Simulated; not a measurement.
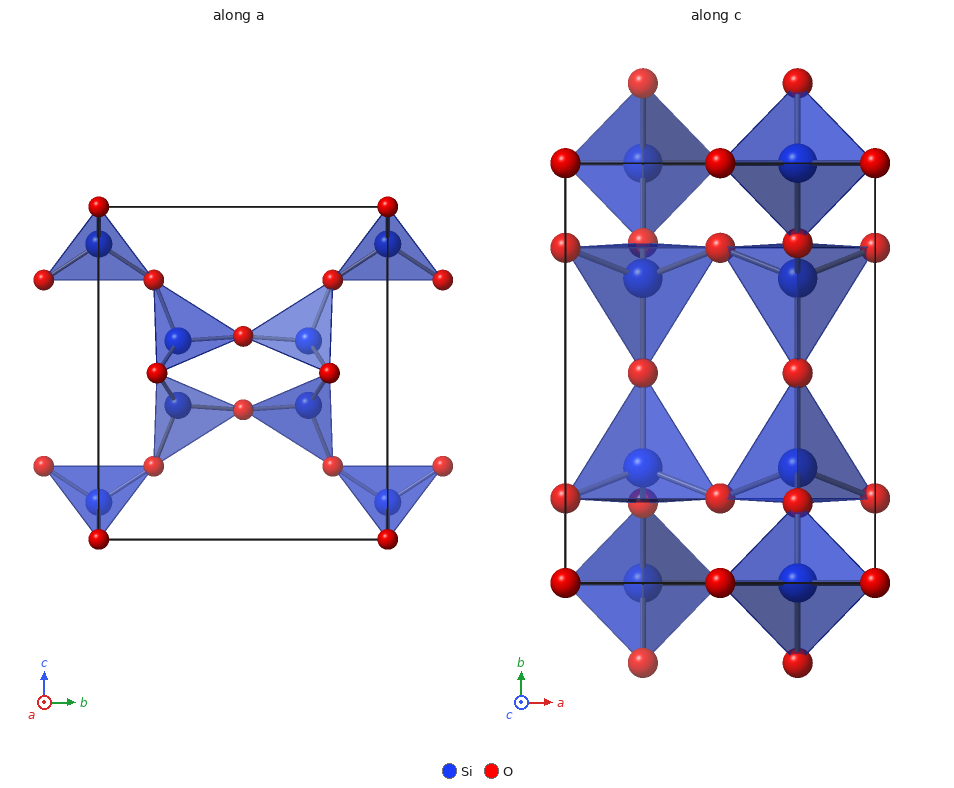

View along the a axis and along the c axis, drawn as a polyhedral model. The frame is the conventional unit cell; atoms at its boundary are shown with their periodic copies. Some atoms of the next cells are drawn as well.

SiO2, space group Pmma (No. 51), a = 5.18 Å, b = 7.02 Å, c = 8.08 Å, α = 90.00°, β = 90.00°, γ = 90.00°.

Results below were computed with an electronic-structure code, DFT LDA, scalar-relativistic, plane waves, PAW; the settings were E_cut = 420 eV, a 4×4×4 k-point grid, Gaussian smearing of 0.02 eV, no spin polarisation.

> Is the electronic structure metallic or gapped?

An insulator at this level, with a gap of 5.46 eV on the k-mesh (the true edges may lie between mesh points, so the gap can be somewhat smaller).

Its origin is a structure listed in the Materials Project. It was relaxed at fixed volume with DFT LDA, scalar-relativistic, plane waves, PAW.

At this level of theory the run's own cell isn't at rest (compressed, at 4 GPa), so its distances can differ from those at equilibrium, the more so the softer the solid.

Time and hardware: the LDA fixed-volume relaxation behind this (18 atoms in its input) needed 2 min on 4 threads of Intel Xeon at 2.5 GHz (Skylake/Cascade Lake), with a peak memory of 0.98 GiB. The host was shared with other jobs. The program was a development build.
